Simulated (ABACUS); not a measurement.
**Run report: HfO$_{2}$, geometry relaxation (part 1 of 2)**

HfO$_{2}$ (Fm-3m, 3 atoms in the cell), computed with Kohn-Sham DFT of a periodic cell, PBE, PseudoDojo NC SR 0.4.1 PBE standard, no spin polarisation (ABACUS 3.10.1).

The structure derives from an entry of the Crystallography Open Database.

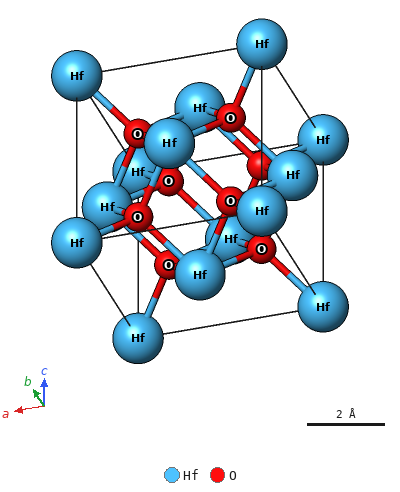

The starting structure (ball-and-stick view of the cell 4 times as large as that of the calculation, set on its symmetry axes, seen at an oblique angle). Near neighbours in the crystal (not all of them lie inside the picture): Hf has 8 O at 2.21 Å; O has 4 Hf at 2.21 Å.

Input file:
```
INPUT_PARAMETERS
suffix              HfO2
calculation         cell-relax
basis_type          lcao
pseudo_dir          ./
orbital_dir         ./
symmetry            1
dft_functional      pbe
ecutwfc             100
pseudo_rcut         10
nspin               1
nbands              16
ks_solver           scalapack_gvx
smearing_method     fd
smearing_sigma      0.00367493
scf_thr             1e-07
scf_nmax            100
mixing_type         broyden
mixing_beta         0.7
cal_force           1
cal_stress          1
out_mul             1
relax_nmax          60
force_thr_ev        0.02
relax_method        cg
out_stru            1
stress_thr          0.5
```

File STRU:
```
ATOMIC_SPECIES
Hf 178.4900 Hf.upf
O 15.9990 O.upf

NUMERICAL_ORBITAL
Hf_confined-atom_8au_4s3p3d1f.orb
O_confined-atom_6au_3s3p2d1f.orb

LATTICE_CONSTANT
1.8897261246

LATTICE_VECTORS
0.0000000000 2.5575000000 2.5575000000
2.5575000000 0.0000000000 2.5575000000
2.5575000000 2.5575000000 0.0000000000

ATOMIC_POSITIONS
Cartesian

Hf
0.0
1
0.0000000000 0.0000000000 0.0000000000 1 1 1

O
0.0
2
3.8362500000 3.8362500000 3.8362500000 1 1 1
1.2787500000 1.2787500000 1.2787500000 1 1 1
```

File KPT:
```
K_POINTS
0
Gamma
8 8 8 0 0 0
```

Command:
```bash
OMP_NUM_THREADS=1 mpirun -np 4 abacus > log
```

What the program printed:
```
ABACUS v3.10.1

               Atomic-orbital Based Ab-initio Computation at UStc

 ------------------------------------------------------------------------------------

 READING GENERAL INFORMATION
                           global_out_dir = OUT.HfO2/
                           global_in_card = INPUT
                               pseudo_dir = ./
                              orbital_dir = ./
                                    DSIZE = 4
                                    GSIZE = 1

 READING UNITCELL INFORMATION
                                    ntype = 2
                  lattice constant (Bohr) = 1.88973
              lattice constant (Angstrom) = 1

 READING ATOM TYPE 1
                               atom label = Hf
                      L=0, number of zeta = 4
                      L=1, number of zeta = 3
                      L=2, number of zeta = 3
                      L=3, number of zeta = 1
             number of atom for this type = 1

 READING ATOM TYPE 2
                               atom label = O
                      L=0, number of zeta = 3
                      L=1, number of zeta = 3
                      L=2, number of zeta = 2
                      L=3, number of zeta = 1
             number of atom for this type = 2

                        TOTAL ATOM NUMBER = 3
CARTESIAN COORDINATES ( UNIT =       1.889726124600 Bohr ).
    atom                   x                   y                   z     mag                  vx                  vy                  vz
tauc_Hf1            0.0000000000        0.0000000000        0.0000000000  0.0000        0.0000000000        0.0000000000        0.0000000000
tauc_O1            3.8362500000        3.8362500000        3.8362500000  0.0000        0.0000000000        0.0000000000        0.0000000000
tauc_O2            1.2787500000        1.2787500000        1.2787500000  0.0000        0.0000000000        0.0000000000        0.0000000000

                          Volume (Bohr^3) = 225.774
                             Volume (A^3) = 33.4562

 Lattice vectors: (Cartesian coordinate: in unit of a_0)
                   +0             +2.5575             +2.5575
              +2.5575                  +0             +2.5575
              +2.5575             +2.5575                  +0
 Reciprocal vectors: (Cartesian coordinate: in unit of 2 pi/a_0)
            -0.195503           +0.195503           +0.195503
            +0.195503           -0.195503           +0.195503
            +0.195503           +0.195503           -0.195503
 The esolver type has been set to : ksdft_lcao

                PAO radial cut off (Bohr) = 10

 Read in pseudopotential file is Hf.upf
                     pseudopotential type = NC
          exchange-correlation functional = PBE
                 nonlocal core correction = 1
                        valence electrons = 12
                                     lmax = 3
                           number of zeta = 4
                     number of projectors = 8
                           L of projector = 0
                           L of projector = 0
                           L of projector = 1
                           L of projector = 1
                           L of projector = 2
                           L of projector = 2
                           L of projector = 3
                           L of projector = 3
                PAO radial cut off (Bohr) = 10

 Read in pseudopotential file is O.upf
                     pseudopotential type = NC
          exchange-correlation functional = PBE
                 nonlocal core correction = 1
                        valence electrons = 6
                                     lmax = 2
                           number of zeta = 2
                     number of projectors = 5
                           L of projector = 0
                           L of projector = 0
                           L of projector = 1
                           L of projector = 1
                           L of projector = 2
     initial pseudo atomic orbital number = 18

 SETUP THE ELECTRONS NUMBER
            electron number of element Hf = 12
      total electron number of element Hf = 12
             electron number of element O = 6
       total electron number of element O = 12
            AUTOSET number of electrons:  = 24
                           occupied bands = 12
                                   NLOCAL = 93
                                   NBANDS = 16
                                   NBANDS = 16
                                   NLOCAL = 93

%%%%%%%%%%%%%%%%%%%%%%%%%%%%%%%%%%%%%%%%%%%%%%%%%%%%%%%%%%%%%%%%%%%%%%%%%%%%%%%%%%%%%%%%%%%%%%%%%%%%%%%%%%
 Warning: the number of valence electrons in pseudopotential > 4 for Hf: [Xe] 4f14 5d2 6s2
 Pseudopotentials with additional electrons can yield (more) accurate outcomes, but may be less efficient.
 If you're confident that your chosen pseudopotential is appropriate, you can safely ignore this warning.
%%%%%%%%%%%%%%%%%%%%%%%%%%%%%%%%%%%%%%%%%%%%%%%%%%%%%%%%%%%%%%%%%%%%%%%%%%%%%%%%%%%%%%%%%%%%%%%%%%%%%%%%%%

 SETUP THE PLANE WAVE BASIS
 energy cutoff for charge/potential (unit:Ry) = 400
            fft grid for charge/potential = [ 45, 45, 45 ]
                        fft grid division = [ 3, 3, 3 ]
        big fft grid for charge/potential = [ 15, 15, 15 ]
                                     nbxx = 900
                                     nrxx = 24300

 SETUP PLANE WAVES FOR CHARGE/POTENTIAL
                    number of plane waves = 30467
                         number of sticks = 1285

 PARALLEL PW FOR CHARGE/POTENTIAL
     PROC   COLUMNS(POT)             PW
        1            321           7617
        2            321           7616
        3            321           7616
        4            322           7618
 --------------- sum -------------------
        4           1285          30467
                            number of |g| = 315
                                  max |g| = 36.0812
                                  min |g| = 0.114665

----------- Double Check Mixing Parameters Begin ------------
mixing_type: broyden
mixing_beta: 0.7
mixing_gg0: 1
mixing_gg0_min: 0.1
mixing_ndim: 8
----------- Double Check Mixing Parameters End ------------

 LATTICE VECTORS: (CARTESIAN COORDINATE: IN UNIT OF A0)
                   +0             +2.5575             +2.5575
              +2.5575                  +0             +2.5575
              +2.5575             +2.5575                  +0
                       right hand lattice = 1
                                   NORM_A = 3.61685
                                   NORM_B = 3.61685
                                   NORM_C = 3.61685
                           ALPHA (DEGREE) = 60
                           BETA  (DEGREE) = 60
                           GAMMA (DEGREE) = 60

 The lattice vectors have been changed (STRU_SIMPLE.cif)

(for optimal symmetric configuration:)
                             BRAVAIS TYPE = 3
                     BRAVAIS LATTICE NAME = 03. Cubic F (face-centered)
                                    ibrav = 3
                                    IBRAV = 3
                                  BRAVAIS = FACE CENTERED CUBIC
                       LATTICE CONSTANT A = 5.115
Original cell was already a primitive cell.
                        ROTATION MATRICES = 48
              PURE POINT GROUP OPERATIONS = 48
                   SPACE GROUP OPERATIONS = 48
                              POINT GROUP = O_h
               POINT GROUP IN SPACE GROUP = O_h

 SETUP K-POINTS
                                    nspin = 1
                   Input type of k points = Monkhorst-Pack(Gamma)
                                   nkstot = 512
                       right hand lattice = 1
(for reciprocal lattice: )
                             BRAVAIS TYPE = 2
                     BRAVAIS LATTICE NAME = 02. Cubic I (body-centered)
                                    ibrav = 2
                       right hand lattice = 1
(for k-lattice: )
                             BRAVAIS TYPE = 2
                     BRAVAIS LATTICE NAME = 02. Cubic I (body-centered)
                                    ibrav = 2
                       right hand lattice = 1
                        ROTATION MATRICES = 48
                               nkstot_ibz = 29
K-POINTS REDUCTION ACCORDING TO SYMMETRY
     IBZ    DIRECT_X    DIRECT_Y    DIRECT_Z  WEIGHT  ibz2bz
       1  0.00000000  0.00000000  0.00000000  0.0020       0
       2  0.12500000  0.12500000  0.12500000  0.0156       1
       3  0.25000000  0.25000000  0.25000000  0.0156       2
       4  0.37500000  0.37500000  0.37500000  0.0156       3
       5  0.50000000  0.50000000  0.50000000  0.0078       4
       6  0.12500000  0.12500000  0.00000000  0.0117       9
       7  0.25000000  0.25000000  0.12500000  0.0469      10
       8  0.37500000  0.37500000  0.25000000  0.0469      11
       9  0.50000000  0.50000000  0.37500000  0.0469      12
      10  0.50000000  0.37500000  0.37500000  0.0469      13
      11  0.37500000  0.25000000  0.25000000  0.0469      14
      12  0.12500000  0.12500000  0.25000000  0.0234      15
      13  0.25000000  0.25000000  0.00000000  0.0117      18
      14  0.37500000  0.37500000  0.12500000  0.0469      19
      15  0.50000000  0.50000000  0.25000000  0.0469      20
      16 -0.37500000  0.37500000  0.37500000  0.0469      21
      17  0.50000000  0.25000000  0.25000000  0.0234      22
      18  0.37500000  0.37500000  0.00000000  0.0117      27
      19  0.50000000  0.50000000  0.12500000  0.0469      28
      20 -0.25000000  0.37500000  0.37500000  0.0234      29
      21  0.50000000  0.50000000  0.00000000  0.0059      36
      22  0.37500000  0.25000000  0.12500000  0.0469      83
      23  0.50000000  0.37500000  0.25000000  0.0938      84
      24  0.50000000  0.37500000 -0.37500000  0.0469      85
      25  0.50000000  0.37500000  0.12500000  0.0469      92
      26  0.50000000  0.37500000 -0.25000000  0.0938      93
      27 -0.37500000  0.37500000  0.25000000  0.0469      94
      28 -0.12500000  0.50000000  0.37500000  0.0234     101
      29  0.50000000  0.25000000 -0.25000000  0.0117     166

                               nkstot now = 29
[... K-POINTS DIRECT COORDINATES: 29 rows ...]

           k-point number in this process = 29
       minimum distributed K point number = 29
[... stars of the k points ...]

[... K-POINTS CARTESIAN COORDINATES: 29 rows ...]

[... K-POINTS DIRECT COORDINATES: 29 rows ...]

 SETUP PLANE WAVES FOR WAVE FUNCTIONS
     energy cutoff for wavefunc (unit:Ry) = 100
              fft grid for wave functions = [ 45, 45, 45 ]
                    number of plane waves = 4957
                         number of sticks = 379

 PARALLEL PW FOR WAVE FUNCTIONS
     PROC   COLUMNS(POT)             PW
        1             95           1240
        2             94           1238
        3             95           1240
        4             95           1239
 --------------- sum -------------------
        4            379           4957

 SET NONLOCAL PSEUDOPOTENTIAL PROJECTORS
 SET NONLOCAL PSEUDOPOTENTIAL PROJECTORS
 max number of nonlocal projetors among all species is 8

 -------------------------------------------
 STEP OF RELAXATION : 1
 -------------------------------------------

 SETUP SEARCHING RADIUS FOR PROGRAM TO SEARCH ADJACENT ATOMS
                  longest orb rcut (Bohr) = 8
   longest nonlocal projector rcut (Bohr) = 2.46
                     search radius (Bohr) = 20.9
              searching radius is (Bohr)) = 20.9
         searching radius unit is (Bohr)) = 1.89
                         PeriodicBoundary = 1
                        Radius(unit:lat0) = 11.1
                                   glayer = [ 5, 5, 5 ]
                             glayer_minus = [ 4, 4, 4 ]

Find the coordinate range of the input atom(unit:lat0).
                                  min_tau = [ -20.5, -20.5, -20.5 ]
                                  max_tau = [ 24.3, 24.3, 24.3 ]
                                BoxNumber = [ 9, 9, 9 ]

 SETUP EXTENDED REAL SPACE GRID FOR GRID INTEGRATION
                          real space grid = [ 45, 45, 45 ]
                 big cell numbers in grid = [ 15, 15, 15 ]
             meshcell numbers in big cell = [ 3, 3, 3 ]
                        extended fft grid = [ 22, 22, 22 ]
                dimension of extened grid = [ 60, 60, 60 ]
                            UnitCellTotal = 125
              Atom number in sub-FFT-grid = 3
    Local orbitals number in sub-FFT-grid = 93
                                ParaV.nnr = 172879
                                 init_chg = atomic

 LCAO ALGORITHM --------------- ION=   1  ELEC=   1--------------------------------

 Density error is 0.159024446841
----------------------------------------------------------
     Energy           Rydberg                 eV
----------------------------------------------------------
 E_KohnSham     -178.9696588098      -2435.0071289289
 E_Harris       -175.8697755288      -2392.8310531723
 E_Fermi        0.9799546475         13.3329669875
----------------------------------------------------------

 LCAO ALGORITHM --------------- ION=   1  ELEC=   2--------------------------------

 Density error is 0.134848721246
----------------------------------------------------------
     Energy           Rydberg                 eV
----------------------------------------------------------
 E_KohnSham     -179.2221295938      -2438.4421701696
 E_Harris       -182.9928338184      -2489.7452330975
 E_Fermi        1.0808368618         14.7055399294
----------------------------------------------------------

 LCAO ALGORITHM --------------- ION=   1  ELEC=   3--------------------------------

 Density error is 0.023556235415
----------------------------------------------------------
     Energy           Rydberg                 eV
----------------------------------------------------------
 E_KohnSham     -179.4018298286      -2440.8871172954
 E_Harris       -179.5019171095      -2442.2488746128
 E_Fermi        0.9771972004         13.2954499956
----------------------------------------------------------

 LCAO ALGORITHM --------------- ION=   1  ELEC=   4--------------------------------

 Density error is 0.0175814153943
----------------------------------------------------------
     Energy           Rydberg                 eV
----------------------------------------------------------
 E_KohnSham     -179.3999839920      -2440.8620034006
 E_Harris       -179.6198858612      -2443.8539218224
 E_Fermi        1.0422443800         14.1804622765
----------------------------------------------------------

 LCAO ALGORITHM --------------- ION=   1  ELEC=   5--------------------------------

 Density error is 0.00299706083384
----------------------------------------------------------
     Energy           Rydberg                 eV
----------------------------------------------------------
 E_KohnSham     -179.4016390612      -2440.8845217722
 E_Harris       -179.4098776252      -2440.9966131857
 E_Fermi        0.9665132620         13.1500875557
----------------------------------------------------------

 LCAO ALGORITHM --------------- ION=   1  ELEC=   6--------------------------------

 Density error is 0.000262617384473
----------------------------------------------------------
     Energy           Rydberg                 eV
----------------------------------------------------------
 E_KohnSham     -179.4017023181      -2440.8853824262
 E_Harris       -179.3999380731      -2440.8613786415
 E_Fermi        0.9691114626         13.1854378891
----------------------------------------------------------

 LCAO ALGORITHM --------------- ION=   1  ELEC=   7--------------------------------

 Density error is 2.91558171396e-05
----------------------------------------------------------
     Energy           Rydberg                 eV
----------------------------------------------------------
 E_KohnSham     -179.4017026580      -2440.8853870502
 E_Harris       -179.4012015722      -2440.8785694286
 E_Fermi        0.9693460727         13.1886299225
----------------------------------------------------------
```
